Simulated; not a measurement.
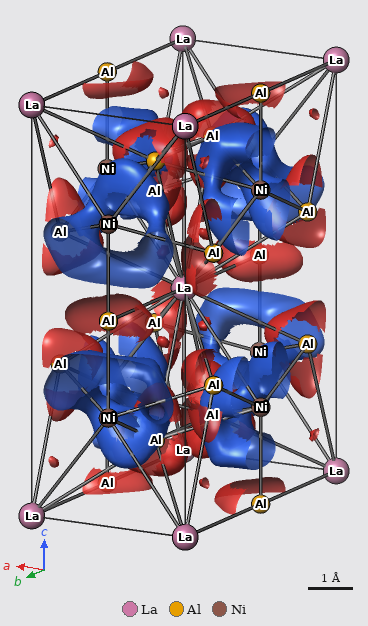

LaAl5Ni2. Density of the crystal less the sum of free-atom densities: blue surfaces at +0.03 and red ones at −0.03 e/Å³, in the conventional cell seen at an oblique angle (the regions close to the nuclei are left out). Cores are masked to 1.0 Å (La), 0.8 Å (Al) and 0.8 Å (Ni).

Space group Immm; the calculation finds a residual pressure of about 2 GPa at this fixed cell; computed without spin polarisation. The cell comes from a database of computed structures, not from a measurement.

The calculation used an electronic-structure code, DFT PBE, scalar-relativistic, plane waves, PAW.

Core electrons are frozen (PAW), so the fields are smoothed inside the atomic spheres.

Input

```
crystal:
  lattice:
    - [-4.00454438, 0.0, 0.0]
    - [-2.00227219, -3.50709579, 4.82543106]
    - [-2.00227219, 3.50709579, 4.82543106]
  atoms:
    - { symbol: La, position: [0.0, 0.0, 0.0] }
    - { symbol: Al, position: [0.0, 0.5, 0.5] }
    - { symbol: Al, position: [0.3392823, 0.47209859, 0.84933681] }
    - { symbol: Al, position: [0.6607177, 0.15066319, 0.52790141] }
    - { symbol: Al, position: [0.3392823, 0.84933681, 0.47209859] }
    - { symbol: Al, position: [0.6607177, 0.52790141, 0.15066319] }
    - { symbol: Ni, position: [0.76428368, 0.73571632, 0.73571632] }
    - { symbol: Ni, position: [0.23571632, 0.26428368, 0.26428368] }
basis:
  ecutwfc: 420
  fft_grid_basis: typed
kpoints:
  mp_grid: { grid: [10, 10, 10] }
hamiltonian:
  xc: pbe
  pseudopotentials: { kind: paw }
scf:
  occupations: { method: gaussian, width: 0.05 }
output:
  forces: true
  stress: true
  eigenvalues: true
  bader: true
  write_density: true
  volumetric_format: npy
  elf: true
```

Run with:

```sh
dft run input.yaml --threads 2 --pin off --max-ram 4096MiB --backend cpu --events-out ev --progress --plain --runs-dir out
```

The picture shows the conventional cell (a = 4.00 Å, b = 7.01 Å, c = 9.65 Å, α = 90.00°, β = 90.00°, γ = 90.00°).

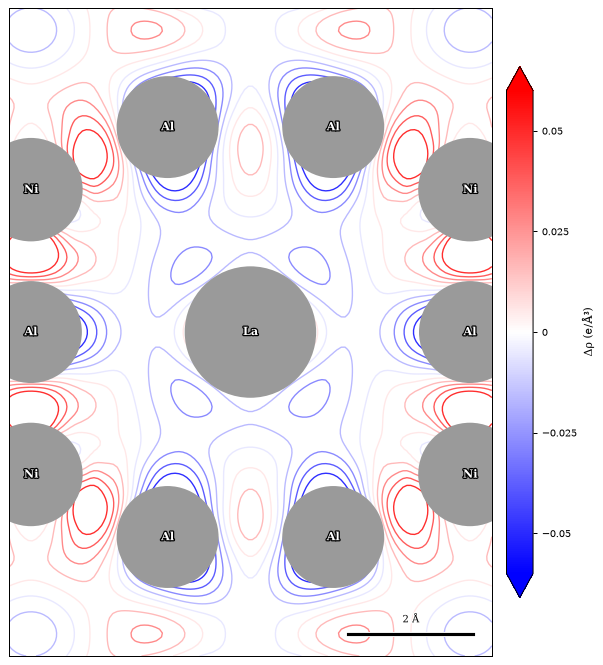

Second picture: a map on the (100) plane of the conventional cell, with grey discs over the atomic cores.

Where does charge go when the atoms form this crystal?

Answer. Al–Ni (2.27 Å): Δρ is +0.07 e/Å³ at the midpoint, with a peak of 0.08 e/Å³ 0.9 Å from Ni: bond charge of a polar bond.
Al–Al (2.65 Å): Δρ is +0.018 e/Å³ at the midpoint.
La–Ni (3.24 Å): Δρ is +0.010 e/Å³ at the midpoint (this contact isn't in the plane drawn).
Al–La (3.34 Å): Δρ is about zero at the midpoint (this contact isn't in the plane drawn).
Over the whole cell, outside the masked cores, the largest gain lies at the edge of the masked core of Ni, and the largest loss lies at the edge of the masked core of Al.
In all about 0.16 e an atom is rearranged against the free atoms.
Bader charges: La +1.33, Al +0.98 to +1.17 and Ni −3.21 e. Among metals such charges hang on how the charge between the atoms is shared out.

Does the calculation give a gap?

Answer. It is metallic at this level of theory.

The run behind this (8 atoms in its input) needed 2.4 min of wall time on 2 threads of Arm Neoverse N1. The host was shared with other jobs. The program was a development build.
